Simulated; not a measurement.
## BaP3: an electron-density study

Space group C2/m; not relaxed (largest force 0.3 eV/Å). The cell comes from a database of computed structures, not from a measurement.

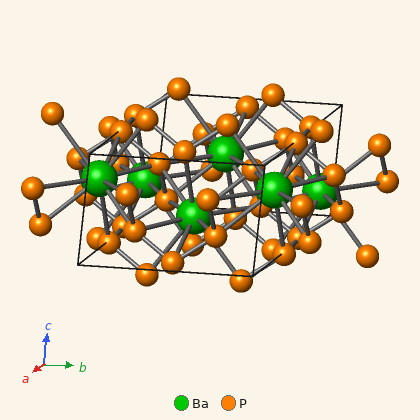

The conventional cell.

Input

```
crystal:
  lattice:
    - [5.9000274608, -3.8669293559, 0.0]
    - [5.9000274608, 3.8669293559, 0.0]
    - [-1.8310987329, 0.0, 4.423662869]
  atoms:
    - { symbol: Ba, position: [0.82614503, 0.82614503, 0.68457577] }
    - { symbol: Ba, position: [0.17385497, 0.17385497, 0.31542423] }
    - { symbol: P, position: [0.59042138, 0.59042138, 0.97625031] }
    - { symbol: P, position: [0.40957862, 0.40957862, 0.02374969] }
    - { symbol: P, position: [0.18681179, 0.6483591, 0.29169771] }
    - { symbol: P, position: [0.3516409, 0.81318821, 0.70830229] }
    - { symbol: P, position: [0.81318821, 0.3516409, 0.70830229] }
    - { symbol: P, position: [0.6483591, 0.18681179, 0.29169771] }
basis:
  ecutwfc: 420
  fft_grid_basis: typed
kpoints:
  mp_grid: { grid: [6, 6, 8] }
hamiltonian:
  xc: pbe
  pseudopotentials: { kind: paw }
scf:
  occupations: { method: gaussian, width: 0.05 }
output:
  forces: true
  stress: true
  eigenvalues: true
  bader: true
  write_density: true
  volumetric_format: npy
  elf: true
```

Run with:

```sh
dft run input.yaml --threads 2 --pin off --max-ram 4096MiB --backend cpu --events-out ev --progress --plain --runs-dir out
```

The picture shows the conventional cell (a = 11.80 Å, b = 7.73 Å, c = 4.79 Å, α = 90.00°, β = 112.49°, γ = 90.00°).

Method: DFT PBE, scalar-relativistic, plane waves, PAW.

Core electrons are frozen (PAW), so the maps are meaningful between the atoms, not at the nuclei.

## 1. Bonding charge

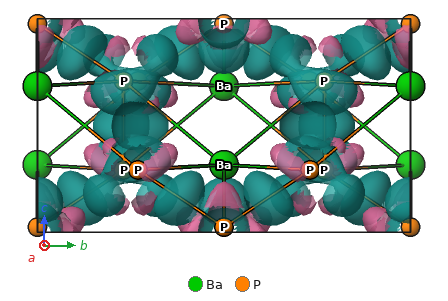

Density of the crystal less the sum of free-atom densities: teal surfaces at +0.05 and pink ones at −0.05 e/Å³, in the conventional cell seen along the a axis (the regions close to the nuclei are left out). Cores are masked to 1.0 Å (Ba) and 0.8 Å (P).

> Where does charge go when the atoms form this crystal?

P–P (2.18 Å): Δρ is +0.19 e/Å³ at the midpoint, where it peaks: charge gathers in the bond, as in covalent bonding.
Ba–P (3.25 Å): Δρ is about zero at the midpoint, so little or no bond charge builds up halfway.
Over the whole cell, outside the masked cores, the largest gain, 0.19 e/Å³, lies 1.1 Å from a phosphorus nucleus, and the largest loss lies at the edge of the masked core of P.
In all about 0.23 e an atom is rearranged against the free atoms.
Bader charges: Ba +1.35 and P −0.58 to −0.19 e.

## 2. States by energy

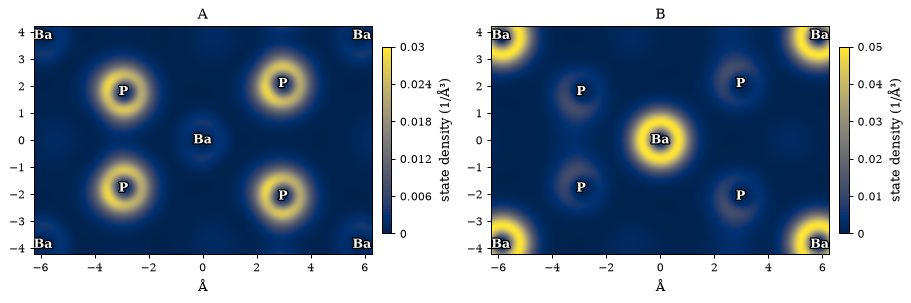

BaP3: densities of the states in two energy windows, on the (001) plane of the conventional cell.

> The windows, about the valence-band maximum, are −14.1 to −11.0 eV and −9.7 to −8.2 eV. Which panel shows which?

Panel A: −9.7 to −8.2 eV, a separate group of bands, mainly P 3s (60 %) and P 3p (35 %).
Panel B: −14.1 to −11.0 eV, a separate group of bands, mainly Ba 5p (65 %), P 3s (25 %) and P 3p (10 %).
The characters are Löwdin shares on a minimal set of atomic orbitals.

## 3. Moving an atom

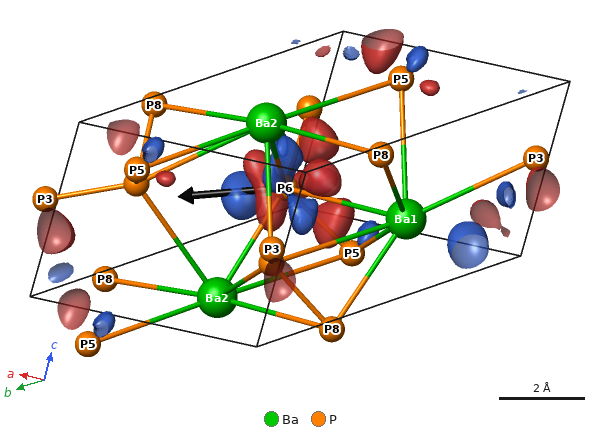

P6 was moved by 0.15 Å along [1 1 0] in the axes of the cell drawn (arrow, not to scale). Change of the density less the rigid motion of the neutral atom's own density: blue surfaces at +0.01 and red ones at −0.01 e/Å³, in the cell of the calculation (origin moved) seen at an oblique angle.

Not relaxed before the move (largest force component 0.3 eV/Å).

> Describe the electronic response.

About 0.15 e is rearranged in the cell. Outside the cores the largest gain, 0.03 e/Å³, lies 0.9 Å from a phosphorus nucleus, and the largest loss, 0.04 e/Å³, lies 1.0 Å from a phosphorus nucleus.

> What restoring force does the calculation give for this move?

The force on it changes by 0.96 eV/Å along the move, against it: a stiffness of about 6.4 eV/Å² for this sublattice shift.

## 4. Taking out a sublattice

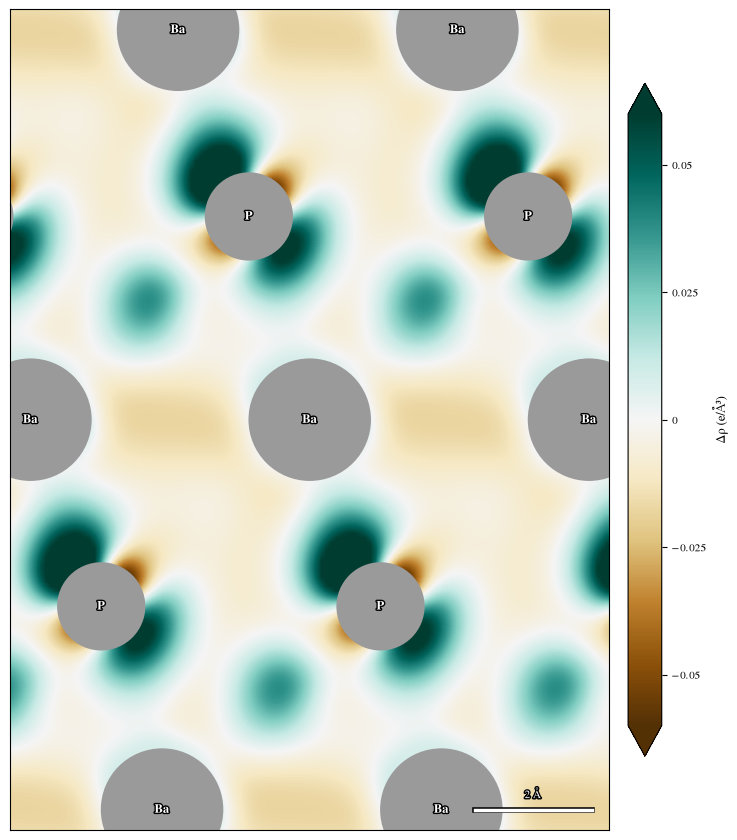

*Density of the crystal less the densities of its Ba sublattice and of the rest (P), each computed alone with the atoms in place (the rest with spin, the Ba sublattice without): a map on the (110) plane of the conventional cell, with grey discs over the atomic cores. Cores are masked to 1.0 Å (Ba) and 0.8 Å (P).*

> How does charge move when the Ba sublattice is put in?

Over the whole cell, outside the masked cores, the largest gain lies at the edge of the masked core of P, and the largest loss lies at the edge of the masked core of P.
- About 0.6 e is rearranged for each Ba atom.
- By Bader's partition Ba carries +1.35 e, so it gives electrons to the rest.

> How much energy binds the Ba sublattice to the rest, with both frozen?

E(crystal) − E(Ba sublattice) − E(rest) is −5.4 eV for each Ba atom (negative: bound). The references are the frozen sublattices, not the elements, so this isn't a formation energy. A moment in a sublattice run without spin would make it less negative.

## 5. Putting it together

Charge passes from Ba (Pauling electronegativity 0.89) to P (2.19), the direction that the scale predicts; the Bader charges fall short of whole formal charges, as they usually do.

Run times: 110 s (base cell), 44 s (state densities), 2.5 min (moved atom), 2.7 min (the rest) and 27 s (sublattice Ba), on 2 threads of Arm Neoverse N1 (shared host).
